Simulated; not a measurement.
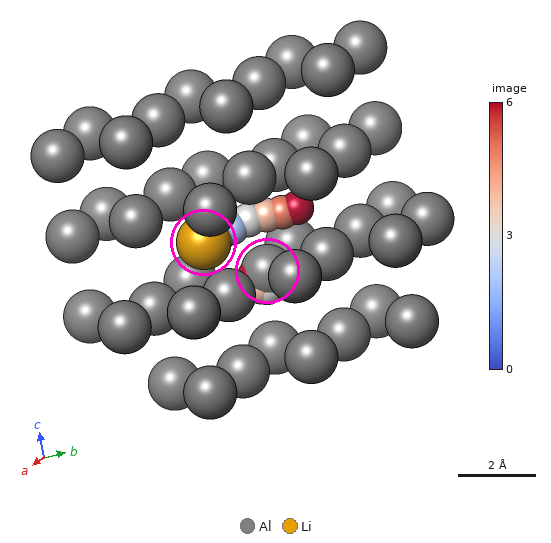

A search for the minimum-energy path of a defect cell of composition LiAl27 (28 atoms in the cell) by the nudged elastic band. Images are numbered from 0 (start) to 6 (end). The start is drawn whole; smaller spheres mark the moving atoms (Al, Li) in the later images, joined by lines and coloured by the number of the image. The picture is a spheres-only view of the atoms within 5.5 Å of the middle of the path, seen slightly off an axis. The atoms that move most are ringed.

Method: DFT PBE, scalar-relativistic, plane waves, PAW. Set-up: plane-wave cutoff 420 eV; k-point mesh 3 × 3 × 3; Gaussian smearing 0.1 eV; 5 movable images; climbing image.

**Describe the path and its energy.**

The Li atom travels furthest, 2.65 Å from end to end, along [−1 1 0], on a path that bends up to 0.26 Å away from the straight line. At the highest image its nearest neighbour (Al) is 2.05 Å away, against 2.25 Å at the start, and the surrounding atoms stand up to 0.43 Å off the mean of their end positions. The two ends have the same energy, and the highest point, image 3, lies 0.98 eV above the start. The band is converged.

Cost: 17 min on 4 threads of Arm Neoverse V1, on a shared host, peak memory 3 GiB.
